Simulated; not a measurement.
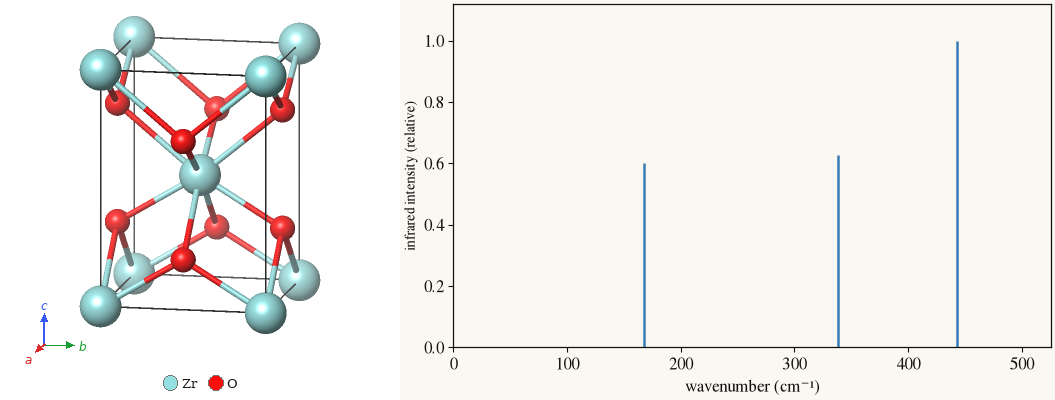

The picture above shows the infrared spectrum of the zone-centre phonons for ZrO₂, space group P4_2/nmc (No. 137). The spectrum is scaled to its strongest line. These are zero-field (TO) frequencies; inactive modes don't show. The conventional cell is drawn beside the plot.

The given structure:
```cif
data_structure
_symmetry_space_group_name_H-M 'P 1'
_symmetry_Int_Tables_number 1
_cell_length_a 3.5477
_cell_length_b 3.5477
_cell_length_c 5.0830
_cell_angle_alpha 90.000
_cell_angle_beta 90.000
_cell_angle_gamma 90.000
_cell_volume 63.98
loop_
_atom_site_label
_atom_site_type_symbol
_atom_site_fract_x
_atom_site_fract_y
_atom_site_fract_z
_atom_site_occupancy
Zr1 Zr 0.00000 0.00000 0.00000 1
Zr2 Zr 0.50000 0.50000 0.50000 1
O1 O 0.00000 0.50000 0.21082 1
O2 O 0.00000 0.50000 0.71082 1
O3 O 0.50000 0.00000 0.28918 1
O4 O 0.50000 0.00000 0.78918 1
```

Computed with an electronic-structure code: infrared-active and silent optical phonons at the zone centre of an insulator with atoms at rest in the given cell, intensity summed over the level, zero macroscopic field, imaginary frequencies are negative, field response on a mesh refined by the program; PAW. Level: PBEsol, no spin polarisation.

wave cutoff 420 eV; k mesh 6×6×6; occupations fixed; pressure 8 GPa.

Q: Which are the strongest infrared lines?

A: The strongest infrared line is at 442.8 cm⁻¹, followed by 338.7 (63 % of it) and 167.6 (60 % of it).

Time and hardware: the PBEsol phonon run behind this took 70 s (wall time) on one thread of AMD EPYC 9R45 (Zen 5), with a peak memory of 1.3 GiB. Command: `dft run input.yaml --threads 1 --pin off --max-ram 3072MiB --backend cpu --events-out ev --progress --plain --runs-dir out`. The host was shared with other jobs. The program was a development build.
